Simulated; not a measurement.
# Run report: Ba$_{2}$NaReO$_{6}$, geometry relaxation (part 1 of 2)

The run: geometry relaxation of Ba$_{2}$NaReO$_{6}$ (10 atoms in the cell). Method and program: DFT PBE+D3(BJ), scalar-relativistic, plane waves, PAW, no spin polarisation.

The structure derives from an entry of the Crystallography Open Database.

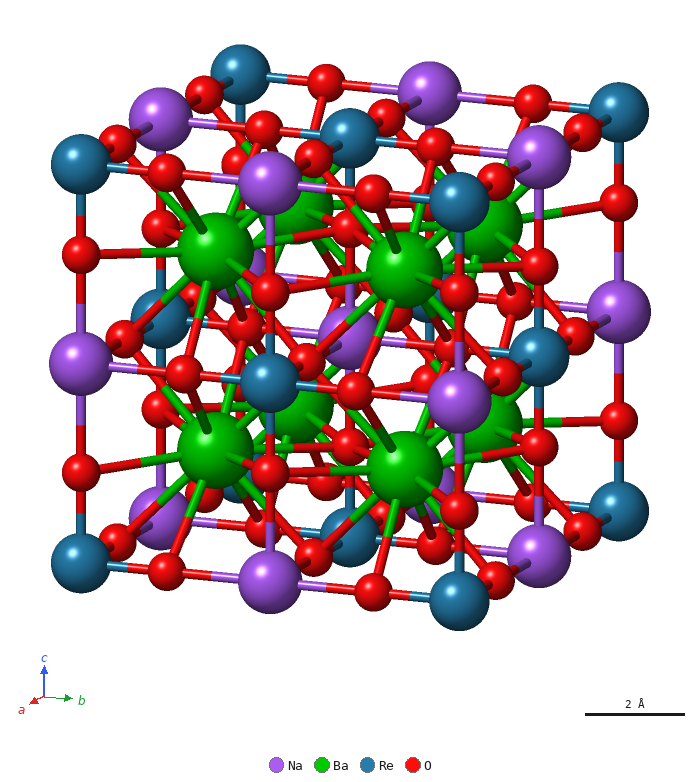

*The structure as given in the input (ball-and-stick view of the cell 4 times as large as that of the calculation, set on its symmetry axes, seen slightly off an axis).*

### Summary

- outcome: converged
- space group (tolerance 0.01 Å): Fm-3m (225)
- electrons treated: 80
- free energy: −27668.6477 eV
- Fermi energy: 9.674 eV
- gap on the k-point mesh: 2.04 eV
- pressure: 0.03 GPa
- final volume: 143.07 Å³
- largest force (length of the vector) at the end: 0.009 eV/Å
- final cell: a = 5.871 Å, b = 5.871 Å, c = 5.871 Å, α = 60.00°, β = 60.00°, γ = 60.00°
- hardware: 2 threads of Arm Neoverse V1, 24 GiB of memory available, shared host
- wall time: 16 s (CPU time 31 s)
- peak memory: 0.51 GiB

### Notes

Spin–orbit coupling is left out, which matters for Re.

### Input
```yaml
crystal:
  lattice:
    - [0.0, 4.1567807164, 4.1567807164]
    - [4.1567807164, 0.0, 4.1567807164]
    - [4.1567807164, 4.1567807164, 0.0]
  atoms:
    - { symbol: Na, position: [0.5, 0.5, 0.5] }
    - { symbol: Ba, position: [0.25, 0.25, 0.25] }
    - { symbol: Ba, position: [0.75, 0.75, 0.75] }
    - { symbol: Re, position: [0.0, 0.0, 0.0] }
    - { symbol: O, position: [0.7731692207, 0.2268307793, 0.2268307793] }
    - { symbol: O, position: [0.2268307793, 0.7731692207, 0.2268307793] }
    - { symbol: O, position: [0.2268307793, 0.7731692207, 0.7731692207] }
    - { symbol: O, position: [0.7731692207, 0.2268307793, 0.7731692207] }
    - { symbol: O, position: [0.2268307793, 0.2268307793, 0.7731692207] }
    - { symbol: O, position: [0.7731692207, 0.7731692207, 0.2268307793] }
basis:
  ecutwfc: 420
kpoints:
  mp_grid: { grid: [6, 6, 6] }
hamiltonian:
  xc: pbe
  dispersion: d3bj
scf:
  occupations: { method: gaussian, width: 0.02 }
output:
  forces: true
  stress: true
  eigenvalues: true
  write_density: true
  write_potential: true
  elf: true
  volumetric_format: npy
relax:
  adjacent_minimum: "off"
  f_tol: 0.02
  max_steps: 70
  cell: { stress_tol: 0.1 }
```

Launch command:
```bash
dft run input.yaml --threads 2 --pin off --max-ram 5120MiB --backend cpu --events-out ev --progress --plain --runs-dir out
```

### The program's output
```
Engine: dft, aarch64-unknown-linux-gnu
Pseudopotentials: kind: paw
Pseudopotential: Na, paw, valence charge 9, recommended cutoff 420 eV (normal), Na.paw
Pseudopotential: Ba, paw, valence charge 10, recommended cutoff 420 eV (normal), Ba.paw
Pseudopotential: Re, paw, valence charge 15, recommended cutoff 420 eV (normal), Re.paw
Pseudopotential: O, paw, valence charge 6, recommended cutoff 420 eV (normal), O.paw
Functional definition: PBE
  parameter kappa = 0.804
  parameter beta = 0.06672455060314922
  exchange = pbe_x(kappa = kappa, mu = beta*pi^2/3)
  correlation = pbe_c(beta = beta)
Crystal: 10 atoms, lattice volume = 143.649 Å³
Basis set: ecut = 420 eV, 2741 PW (Γ), exchange–correlation on 80×80×80 points (8 copies of the dense FFT grid, shifted against one another)
Bands: 50, of which v1, the nominal top of the filled ones, is band 40 counted from 1 (39 counted from 0)
Symmetry: 48 space group operations
Space group: Fm-3m (ITA 225), of the structure as read, at distance tolerance 5.2e-5 Å
k-points: 16 of 216
Non-local potential: Na, projectors of the file, l = 0: 3, l = 1: 2, l = 2: 1
Non-local potential: Ba, projectors of the file, l = 0: 3, l = 1: 2, l = 2: 2, l = 3: 2
Non-local potential: Re, projectors of the file, l = 0: 3, l = 1: 2, l = 2: 2, l = 3: 1
Non-local potential: O, projectors of the file, l = 0: 2, l = 1: 2, l = 2: 1
PAW form: soft (Blöchl's): semilocal exchange-correlation on the pseudo side does not see the compensation charge
PAW one-centre angular grid: Na, 110 points (default); XC on 64 Gauss nodes
PAW one-centre angular grid: Ba, 194 points (default); XC on 64 Gauss nodes
PAW one-centre angular grid: Re, 590 points (default); XC on 64 Gauss nodes
PAW one-centre angular grid: O, 110 points (default); XC on 64 Gauss nodes
Initial density: superposition of atomic densities (neutral atoms: chi_scale 0, normalization atom), corrected by the library's trained network
Initial wavefunctions: pseudopotential atomic-orbital guess
Functional: x = pbe(κ = 0.804, μ = 0.2195149727645171), c = pbe(β = 0.06672455060314922)
SCF iter   1: F=—  HF=-27668.645203 eV  |F-HF|=—  |Δ(HF+E_count)|=         —  Δρ=1.11e-3  dr2=1.66e-3  ethr=1.77e-3  ⟨swp⟩=9.2  Hψ=3696  notcnv=0
preconditioner: auto → Resta (q_TF=auto, 2.475 Å⁻¹)  ε∞=4.1  [insulator: Δε(μ)=2.050 eV  Ē_g=14.714 eV  σ=0.020 eV  W_gap=1.00  n_scr=26 (ndim 8)  ℏωp=25.9 eV  f_vac=0.001  D(μ)=0.00/eV (n_scr^D=0)  ε∞_Penn≈4.1]
SCF iter   2: F=—  HF=-27668.646981 eV  |F-HF|=—  |Δ(HF+E_count)|=   1.78e-3  Δρ=6.21e-4  dr2=6.25e-4  ethr=2.07e-6  ⟨swp⟩=2.8  Hψ=1831  notcnv=0  defer=36
SCF iter   3: F=—  HF=-27668.647103 eV  |F-HF|=—  |Δ(HF+E_count)|=   1.22e-4  Δρ=2.64e-4  dr2=1.01e-4  ethr=7.81e-7  ⟨swp⟩=2.0  Hψ=1154  notcnv=0  defer=36
SCF iter   4: F=—  HF=-27668.647169 eV  |F-HF|=—  |Δ(HF+E_count)|=   6.57e-5  Δρ=8.29e-5  dr2=6.99e-6  ethr=1.26e-7  ⟨swp⟩=2.1  Hψ=1236  notcnv=0  defer=36
SCF iter   5: F=—  HF=-27668.647275 eV  |F-HF|=—  |Δ(HF+E_count)|=   1.06e-4  Δρ=2.02e-5  dr2=5.09e-7  ethr=8.74e-9  ⟨swp⟩=2.0  Hψ=1352  notcnv=0  defer=36
SCF iter   6: F=-27668.647275 eV  HF=-27668.647275 eV  |F-HF|=5.94e-8  |Δ(HF+E_count)|=   3.57e-7  Δρ=8.62e-6  dr2=8.40e-8  ethr=1.25e-10  ⟨swp⟩=15.8  Hψ=6110  notcnv=0
SCF 1 converged in 6 iterations: F = -27668.647275 eV  dr2 = 8.40e-8
  greatest PAW one-centre occupation: 1.000 electrons in one spin orbital (limit 2), on the Re atom at site 3 (counted from 0), in its partial waves of l = 0
relax step   1: F+E_penalty+E_count = -27668.64727502 eV  Δ(F+E_penalty+E_count) = +0.000e0 eV  max|allowed force component| = 2.702e-2 eV/Å  Δτ_max = 0.0000 Å  P = -0.270 GPa  Ω = 143.649 Å³  (6 SCF iters, dr2 threshold 1.00e-7 eV, accepted)
Crystal: 10 atoms, lattice volume = 143.075 Å³
Initial density: handed on by an earlier stage of this run
Initial wavefunctions: those handed on with the density
iter 1 solved again at ethr=4.74e-7 eV; its pass at ethr=3.10e-3 eV (dr2=3.79e-4 eV) is discarded
SCF iter   1: F=—  HF=-27668.649719 eV  |F-HF|=—  |Δ(HF+E_count)|=         —  Δρ=3.77e-4  dr2=3.22e-4  ethr=4.74e-7  ⟨swp⟩=2.1  Hψ=3626  notcnv=0
preconditioner: auto → Resta (q_TF=auto, 2.476 Å⁻¹)  ε∞=4.1  [insulator: Δε(μ)=2.041 eV  Ē_g=14.726 eV  σ=0.020 eV  W_gap=1.00  n_scr=26 (ndim 8)  ℏωp=26.0 eV  f_vac=0.000  D(μ)=0.00/eV (n_scr^D=0)  ε∞_Penn≈4.1]
SCF iter   2: F=—  HF=-27668.649675 eV  |F-HF|=—  |Δ(HF+E_count)|=   4.45e-5  Δρ=1.94e-4  dr2=9.06e-5  ethr=4.02e-7  ⟨swp⟩=1.6  Hψ=815  notcnv=0
SCF iter   3: F=—  HF=-27668.649768 eV  |F-HF|=—  |Δ(HF+E_count)|=   9.36e-5  Δρ=2.50e-5  dr2=9.51e-7  ethr=1.13e-7  ⟨swp⟩=2.1  Hψ=1154  notcnv=0
iter 4 did not close the SCF: its close was put off for the readings that it lacked (scf_convergence_deferred on its scf_iter line)
SCF iter   4: F=-27668.649768 eV  HF=-27668.649768 eV  |F-HF|=6.33e-10  |Δ(HF+E_count)|=   7.07e-8  Δρ=8.38e-6  dr2=6.03e-8  ethr=1.19e-9  ⟨swp⟩=2.1  Hψ=1437  notcnv=0
iter 5 did not close the SCF: its close was put off for the readings that it lacked (scf_convergence_deferred on its scf_iter line)
SCF iter   5: F=-27668.649768 eV  HF=-27668.649768 eV  |F-HF|=6.91e-11  |Δ(HF+E_count)|=   1.42e-8  Δρ=2.08e-6  dr2=7.52e-9  ethr=7.54e-11  ⟨swp⟩=3.4  Hψ=1491  notcnv=0
SCF iter   6: F=-27668.649768 eV  HF=-27668.649768 eV  |F-HF|=6.91e-11  |Δ(HF+E_count)|=   2.67e-9  Δρ=4.98e-7  dr2=4.52e-10  ethr=9.41e-12  ⟨swp⟩=8.6  Hψ=5102  notcnv=0
SCF 2 converged in 6 iterations: F = -27668.649768 eV  dr2 = 4.52e-10
relax step   2: F+E_penalty+E_count = -27668.64976831 eV  Δ(F+E_penalty+E_count) = -2.493e-3 eV  max|allowed force component| = 8.792e-3 eV/Å  Δτ_max = 0.0023 Å  P = +0.049 GPa  Ω = 143.075 Å³  energy of the carried Pulay correction = +1.852e-3 eV  (6 SCF iters, dr2 threshold 1.82e-7 eV, accepted)
Initial wavefunctions: pseudopotential atomic-orbital guess (no wavefunctions were taken with the density)
iter 1 solved again at ethr=7.79e-7 eV; its pass at ethr=3.10e-3 eV (dr2=6.23e-4 eV) is discarded
SCF iter   1: F=—  HF=-27668.647615 eV  |F-HF|=—  |Δ(HF+E_count)|=         —  Δρ=3.39e-5  dr2=2.54e-7  ethr=7.79e-7  ⟨swp⟩=3.1  Hψ=5831  notcnv=0
eigensolver tolerance schedule: the retry pair's looser diagonalisation over-reported the residual by 2450.55 of it (diagonalisation noise at 1.61 of the residual, at the tolerance the schedule requests for it); recorded, not acted on — ethr = c·dr2/N_el stays at c = 1.0e-1
preconditioner: auto → Resta (q_TF=auto, 2.476 Å⁻¹)  ε∞=4.1  [insulator: Δε(μ)=2.036 eV  Ē_g=14.724 eV  σ=0.020 eV  W_gap=1.00  n_scr=26 (ndim 8)  ℏωp=26.0 eV  f_vac=0.000  D(μ)=0.00/eV (n_scr^D=0)  ε∞_Penn≈4.1]
SCF iter   2: F=—  HF=-27668.647724 eV  |F-HF|=—  |Δ(HF+E_count)|=   1.09e-4  Δρ=1.72e-5  dr2=5.92e-8  ethr=3.18e-10  ⟨swp⟩=3.6  Hψ=1694  notcnv=0
SCF iter   3: F=—  HF=-27668.647724 eV  |F-HF|=—  |Δ(HF+E_count)|=   1.12e-7  Δρ=5.36e-6  dr2=9.63e-9  ethr=7.40e-11  ⟨swp⟩=2.0  Hψ=1429  notcnv=0
SCF iter   4: F=—  HF=-27668.647724 eV  |F-HF|=—  |Δ(HF+E_count)|=   1.20e-8  Δρ=1.21e-6  dr2=4.84e-10  ethr=1.20e-11  ⟨swp⟩=2.0  Hψ=1415  notcnv=0
iter 5 did not close the SCF: its close was put off for the readings that it lacked (scf_convergence_deferred on its scf_iter line)
SCF iter   5: F=-27668.647724 eV  HF=-27668.647724 eV  |F-HF|=7.28e-12  |Δ(HF+E_count)|=  6.37e-10  Δρ=1.41e-7  dr2=3.03e-11  ethr=1.00e-12  ⟨swp⟩=2.2  Hψ=1332  notcnv=0
SCF iter   6: F=-27668.647724 eV  HF=-27668.647724 eV  |F-HF|=0.00e0  |Δ(HF+E_count)|=  7.28e-12  Δρ=2.62e-8  dr2=1.20e-12  ethr=1.00e-12  ⟨swp⟩=5.9  Hψ=3704  notcnv=0
SCF 3 converged in 6 iterations: F = -27668.647724 eV  dr2 = 1.20e-12
relax step   3: F+E_penalty+E_count = -27668.64772426 eV  Δ(F+E_penalty+E_count) = +2.044e-3 eV  max|allowed force component| = 8.750e-3 eV/Å  Δτ_max = 0.0000 Å  P = +0.027 GPa  Ω = 143.075 Å³  stress off target by 2.68e-2 GPa  SCF on the basis re-selected at this cell (its energy is not comparable with the rows above)  (6 SCF iters)
```

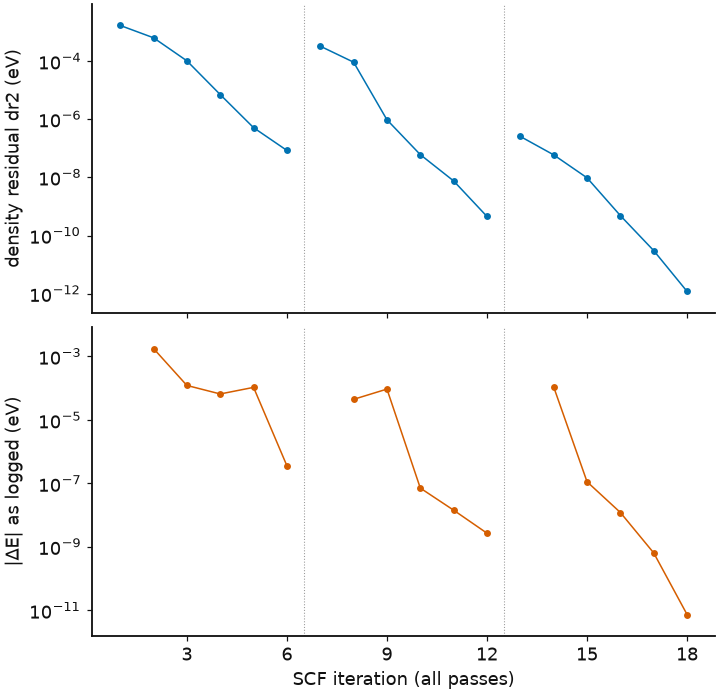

*Convergence of the self-consistent field: density residual dr2 and size of the energy change against the SCF iteration. The dotted lines part the SCF passes of the relaxation: geometry steps, rejected trials and re-solves on a re-selected basis.*

The passes take 6, 6 and 6 iterations.

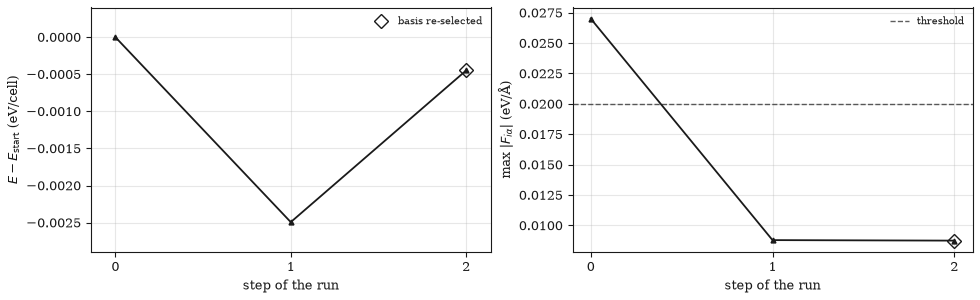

*Progress of the relaxation, step by step (the first geometry is step 0 here and step 1 in the log).*

After 1 geometry step the energy has fallen by 2.5 meV per cell of the calculation. Largest force component: 0.027 eV/Å at the start, 0.0088 eV/Å at the end. Pressure: −0.27 GPa at the start and 0.03 GPa at the end. The atoms keep their places relative to the cell (all moves are under 0.005 Å). The volume changes by −0.4 %, with a = b = c 8.314 → 8.302 Å (−0.1 %). Among the contacts that change: Na1–O10 2.271 → 2.266 Å, Ba2–O10 2.946 → 2.942 Å. The space group stays Fm-3m (No. 225). A last SCF at the same geometry on a re-selected plane-wave basis shifts the energy by +2.0 meV per cell of the calculation. (Atoms are counted from 1 in the order of the input.)

```
basis re-selected at this cell: Δ(F+E_penalty+E_count) = +2.044e-3 eV, ΔP = -0.023 GPa vs the last step (what re-selecting the basis moved, of the pressure what is left beyond the Pulay correction that the steps carried, after the strain that the cell walked since its last selection, with what the two solves' SCF thresholds leave and, on support functions, any second-order correction that the steps lacked; it is no measure of the basis error at this ecutwfc). This SCF's stress stands 2.68e-2 GPa from its target on what of the cell is left free (relax.cell.stress_tol is 1.00e-1 GPa) and its largest allowed force component is 8.75e-3 eV/Å (relax.f_tol is 2.00e-2 eV/Å): within both
SCF converged after 6 iterations
Free energy (F): -27668.647724 eV
Harris-Foulkes:  -27668.647724 eV  (|F-HF|=0.00e0)
Internal energy: -27668.647724 eV  (E = F + TS)
E sigma→0 (E₀):  -27668.647724 eV
Fermi energy:    9.673714 eV
--- Per-component energies (eV) ---
  E_band       = -450.634136
  E_kinetic    = 2051.430439
  E_local      = -5467.424757  (includes V_loc(G=0)·N_el)
  E_nonlocal   = 559.735625
  E_hartree    = 2032.922710
  E_xc         = -1226.369588
  E_vxc        = -1195.780333  (∫ρ·V_xc dr)
  E_paw        = -20318.486951  (= ΣΔE_a)
  E_vpaw       = -464.455095  (= ΣTr[D̂ρ^β])
  E_aug_tail   = 0.014572  (compensation charges beyond the density's cutoff)
  E_ewald      = -5298.364617
  E_disp       = -2.105157  (pairwise vdW)
  E_smearing   = -0.000000  (= −TS)
  E_closure    = -0.000000  (closes the sum)
  Σ components = -27668.647724   (vs F -27668.647724, Δ=0.00e0)
```
